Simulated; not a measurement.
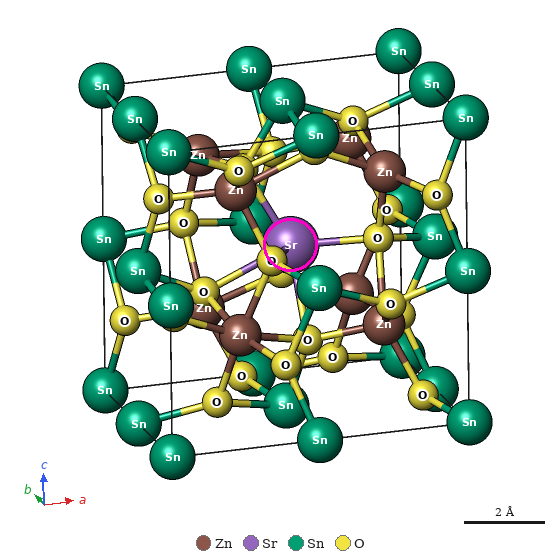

An orthographic ball-and-stick view of the structure, slightly off an axis. The edges of the supercell are marked. The host is ZnSnO3, in a cell of 40 sites, and the cell is neutral. A ring marks the defect's site.

### Which defect is modelled here, and what are its neighbours?

Strontium on a tin site (a substitutional impurity). It is bonded to six O at about 2.3 to 2.5 Å.

The atoms were relaxed in the host's cell with DFT PBE, scalar-relativistic, plane waves, PAW.

The PBE relaxation behind this (40 atoms in its input) took 2.4 min (wall time) on 4 threads of Intel Xeon 6975P-C (Granite Rapids), with a peak memory of 2.2 GiB. The machine was shared with other jobs. The program was a development build.
